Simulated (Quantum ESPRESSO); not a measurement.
# A series of single points on Co

System: Co (4 atoms in the cell).
Method: Kohn-Sham DFT of a periodic cell, LDA, GBRV 1.5 LDA, spin-polarised (Quantum ESPRESSO 7.5).

The 7 runs differ only in the geometry, by an even scaling of the cell at fixed fractional positions. The structure derives from a Materials Project entry.

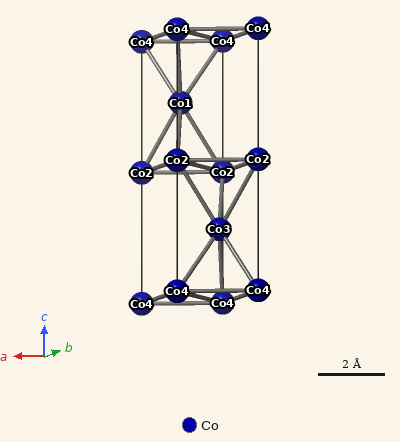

Figure 1. The structure of run 4 (ball-and-stick view of the cell of the calculation, seen at an oblique angle; atoms are numbered from 1 in the order of the input).

## Input of run 4
```
&CONTROL
  calculation = 'scf'
  prefix = 'pwscf'
  outdir = './tmp'
  pseudo_dir = './pseudo'
  tprnfor = .true.
  tstress = .true.
  disk_io = 'nowf'
/
&SYSTEM
  ibrav = 0
  nat = 4
  ntyp = 1
  ecutwfc = 56
  ecutrho = 448
  nbnd = 48
  occupations = 'smearing'
  smearing = 'fd'
  degauss = 0.00367493
  nspin = 2
  starting_magnetization(1) = 0.1176
/
&ELECTRONS
  conv_thr = 8d-10
  electron_maxstep = 120
  mixing_beta = 0.3
/
ATOMIC_SPECIES
Co    58.9332 co_lda_v1.2.uspp.F.UPF
CELL_PARAMETERS angstrom
   2.4705617809    0.0000000000    0.0000000000
  -1.2352808905    2.1395692639    0.0000000000
   0.0000000000    0.0000000000    8.0882338000
ATOMIC_POSITIONS crystal
Co     0.6666666667    0.3333333333    0.7500000000
Co     0.0000000000    0.0000000000    0.5000000000
Co     0.3333333333    0.6666666667    0.2500000000
Co     0.0000000000    0.0000000000    0.0000000000
K_POINTS automatic
10 10 3 0 0 0
```

Command:
```bash
OMP_NUM_THREADS=1 mpirun -n 2 pw.x -nk 2 -in pw.in > pw.out
```

Run 6 differs from it as follows:
```diff
-   2.4705617809    0.0000000000    0.0000000000
-  -1.2352808905    2.1395692639    0.0000000000
-   0.0000000000    0.0000000000    8.0882338000
+   2.5030729010    0.0000000000    0.0000000000
+  -1.2515364506    2.1677247198    0.0000000000
+   0.0000000000    0.0000000000    8.1946701348
```

## Results, with one run withheld

```tsv
run	volume per atom (Å³)	free energy per atom, from the lowest run given (meV)	pressure (GPa)
1	10.047	0.00	0.96
2	10.261	2.18	−4.54
3	10.475	11.29	−9.42
4	10.688	26.63	−13.83
5	10.902	47.49	−17.72
6	11.116	?	?
7	11.330	103.40	−24.25
```

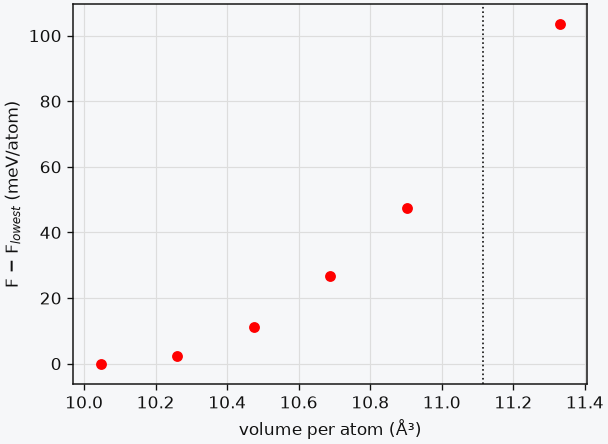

Figure 2. Free energy per atom of the runs given; the dotted line marks run 6.

What should run 6 give?

A cubic polynomial in V^(−2/3) (the Birch–Murnaghan form), fitted to the 6 runs given, misses them by at most 0.03 meV per atom. With x = V^(−2/3) − 0.20719 Å⁻², it reads F = 19.851 − 5736.8 x + 4.0675e+05 x² + 6.1629e+05 x³ (meV per atom). At run 6 it gives 73.27 meV per atom, and the run itself gives 73.26. The slope of the fit gives a pressure −dF/dV of −20.99 GPa there, and the run prints −21.20 GPa. The two needn't agree exactly: the fit is approximate, and the printed stress carries an error of its own. The fit has its minimum at 10.092 Å³ per atom, where V d²F/dV² gives 271 GPa. Cell shape and fractional positions are held, so this is the stiffness under even scaling; the relaxed bulk modulus wasn't computed.

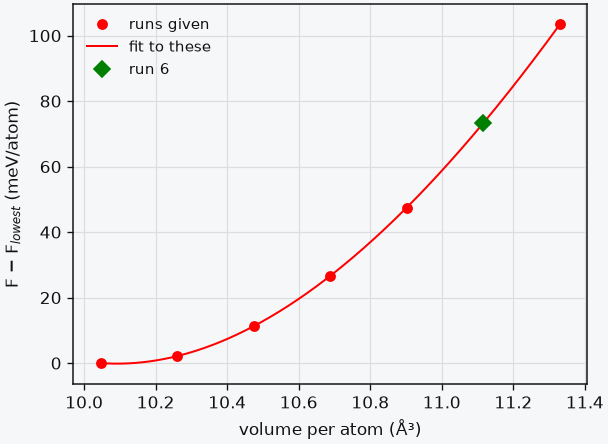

Figure 3. The fit and the withheld run.

## Some lines of the output (run 6)
```
[...]
     total energy              =   -1193.34983311 Ry
     total energy              =   -1193.35117858 Ry
     total energy              =   -1193.35192337 Ry
     total energy              =   -1193.35214738 Ry
     total energy              =   -1193.35220821 Ry
     total energy              =   -1193.35222407 Ry
     total energy              =   -1193.35222641 Ry
     total energy              =   -1193.35222659 Ry
     total energy              =   -1193.35222661 Ry
     the Fermi energy is    17.5480 ev
!    total energy              =   -1193.35222661 Ry
     The total energy is F=E-TS. E is the sum of the following terms:
     Computing stress (Cartesian axis) and pressure
          total   stress  (Ry/bohr**3)                   (kbar)     P=     -212.04
```

Notes: Points of doubt noted for this run: coarse mesh.

Cost: 7 timed runs behind this (LDA single point; inputs of 4 atoms) took 53 to 62 s of wall time each (median 57 s), on 2 MPI ranks of Arm Neoverse V2. The hosts were shared with other jobs, which can slow a run.
